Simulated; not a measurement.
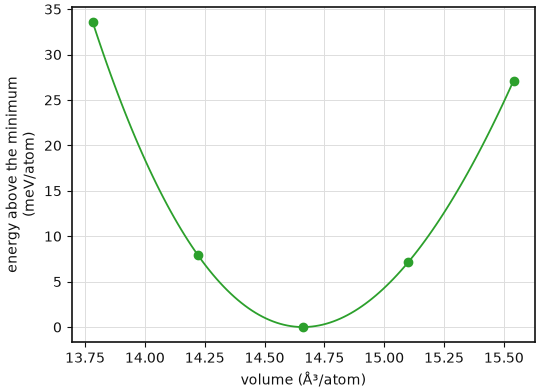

The plot gives the computed energy above the minimum against volume.

Calculation: third-order Birch-Murnaghan fit to density functional energies at scaled volumes of the given relaxed cell, shape and atoms relaxed at each volume; energies count from the fitted minimum; plane waves with PAW datasets, Γ-centred k mesh. Level: PBE, no spin polarisation.

**For which of these solids was it computed?**
A. Sn, I4_1/amd (No. 141)
B. BN, F-43m (No. 216)
C. TaSi₂, P6_222 (No. 180)

C, TaSi₂: energy above the minimum from 0.0 meV/atom to 33.6 meV/atom, V0 14.66 Å³/atom, B0 183 GPa. The others give: Sn, energy above the minimum from 0.0 meV/atom to 16.8 meV/atom, V0 28.4 Å³/atom, B0 47.2 GPa; BN, energy above the minimum from 0.1 meV/atom to 27.3 meV/atom, V0 5.953 Å³/atom, B0 370 GPa.

Time and hardware: 15 of the runs behind this (inputs of 2 to 9 atoms) took 0.98 to 90 s of wall time each (median 13 s), on 1 to 2 threads of various AMD EPYC, Arm Neoverse and Intel Xeon processors. The hosts were shared, and the program was a development build.
